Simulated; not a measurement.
# Calculations on YSe

Part 1: Relaxation

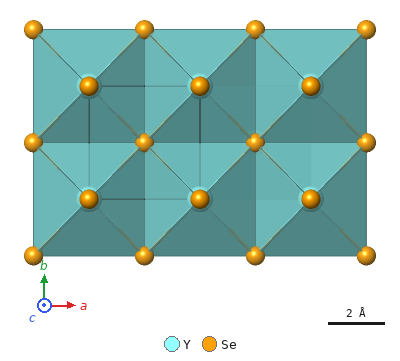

Crystalline YSe (set up in Immm), before the relaxation. A polyhedral model of the cell of the calculation, repeated 2 × 1 × 1 with one cell outlined, seen along the c axis.

Case: uniaxial strain along a of -1.5 %; b, c and atoms relaxed.

These are results of DFT PBEsol, scalar-relativistic, plane waves, PAW, not measurements.

Input
```yaml
crystal:
  lattice:
    - [2.8018219019, 2.8018219019, 0.0]
    - [-2.8551560752, 2.8551560752, 0.0]
    - [0.0, 0.0, 5.7103121503]
  atoms:
    - { symbol: "Y", position: [0.0, 0.0, 0.0] }
    - { symbol: "Y", position: [0.5, 0.5, 0.5] }
    - { symbol: Se, position: [0.5, 0.5, 0.0] }
    - { symbol: Se, position: [0.0, 0.0, 0.5] }
basis:
  ecutwfc: 420
kpoints:
  mp_grid: { grid: [10, 10, 8] }
hamiltonian:
  xc: pbesol
scf:
  occupations: { method: gaussian, width: 0.1 }
output:
  forces: true
  stress: true
  eigenvalues: true
relax:
  adjacent_minimum: "off"
  f_tol: 0.008
  max_steps: 40
  cell: { stress_tol: 0.05, fix: [a, angles] }
```

**What does the optimiser find from here?**

The energy falls by 2.5 meV per cell of the calculation in 2 accepted moves (3 points after the start). All forces vanish by symmetry, so only the cell relaxes. The pressure goes from 0.75 to 0.20 GPa. At 1 point the geometry stayed and the basis and grid were re-selected for the new cell (energy shift of less than 0.05 meV per cell of the calculation at most each time). No atom moves by more than 0.005 Å relative to the cell. Cell: a unchanged at 3.962 Å, b 4.038 → 4.070 Å (+0.8 %), c 5.710 → 5.699 Å (−0.2 %). Volume +0.6 %. Some distances before and after: Y1–Se3 2.829 → 2.840 Å, Y1–Se4 2.855 → 2.849 Å. The space group stays Immm (No. 71). The run took about 100 core-seconds on a shared host.

Part 2: Relaxation

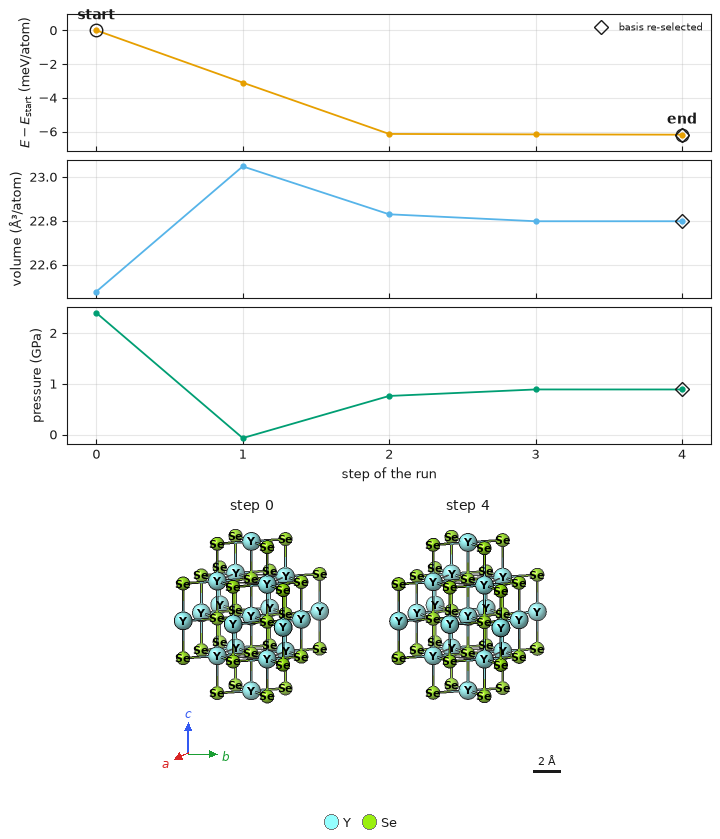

First and last geometry of a relaxation of a crystal of YSe (set up in Immm), with the history of the run. The picture is a ball-and-stick view of the cell of the calculation, seen slightly off an axis.

Case: uniaxial strain along a of -4.5 %; b, c and atoms relaxed.

All numbers below come from DFT PBEsol, scalar-relativistic, plane waves, PAW. Settings: plane-wave cutoff 420 eV; k-point mesh 10 × 10 × 8; occupations gaussian; smearing width 0.1 eV; no spin polarisation; cell relaxed at fixed a, angles; force threshold 0.008 eV/Å; at most 40 steps.

> Did the run converge, and what did it change?

It converged. The atoms keep their places relative to the cell (all moves are under 0.005 Å). The volume changes by +1.4 %, with a unchanged at 3.842 Å, b 4.068 → 4.163 Å (+2.3 %), c 5.753 → 5.702 Å (−0.9 %). Among the contacts that change: Se–Y 2.798 → 2.832 Å, Se–Y 2.876 → 2.851 Å. The space group stays Immm (No. 71). Over 3 accepted moves (4 points after the start) the energy falls by 6.2 meV per atom. All forces vanish by symmetry, so only the cell relaxes. Pressure: 2.40 GPa at the start and 0.89 GPa at the end. At 1 point the geometry stayed and the basis and grid were re-selected for the new cell (energy shift of less than 0.05 meV per atom at most each time).

Part 3: Series

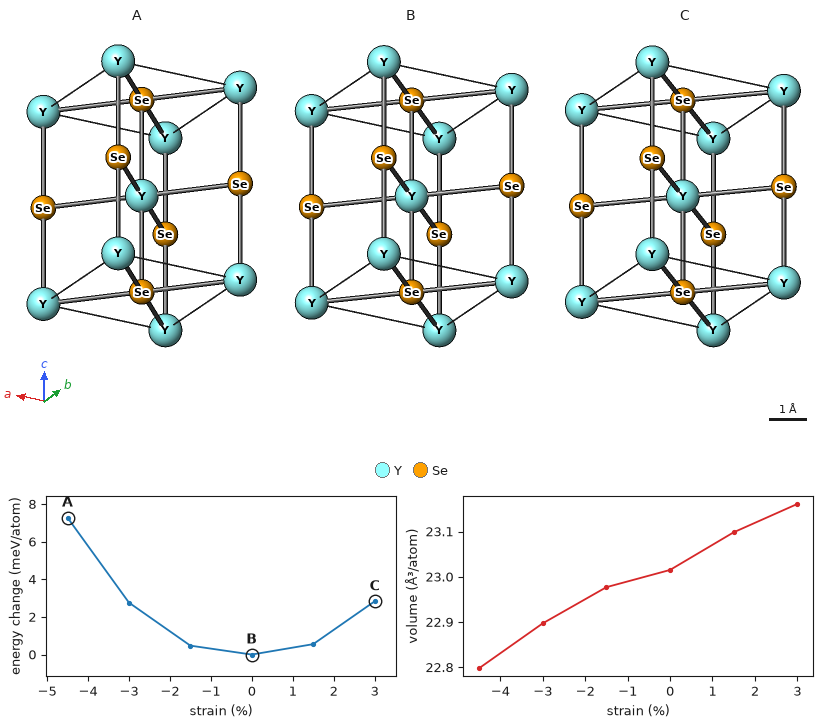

Members of a series of calculations on solid YSe (set up in Fm-3m), marked on the first curve. Style: ball-and-stick. Shown: the cell of the calculation, from a free direction.

Computed with DFT PBEsol, scalar-relativistic, plane waves, PAW. (plane-wave cutoff 420 eV; k-point mesh 10 × 10 × 8; occupations gaussian; smearing width 0.1 eV; no spin polarisation)

Which kind of strain is it, and how does the structure respond?

Uniaxial strain along a; b, c and atoms relaxed. A (strain −4.5 %): energy change 7.3 meV/atom, volume 22.80 Å³ per atom. B (strain 0.0 %): energy change 0.0 meV/atom, volume 23.02 Å³ per atom. C (strain 3.0 %): energy change 2.8 meV/atom, volume 23.16 Å³ per atom. The rest compares A with C. The volume changes by +1.6 %, with a 3.842 → 4.143 Å (+7.9 %), b 4.163 → 3.928 Å (−5.6 %), c 5.702 → 5.692 Å (−0.2 %). Among the bonded contacts that change: Se–Y 2.832 → 2.855 Å, Se–Y 2.851 → 2.846 Å.
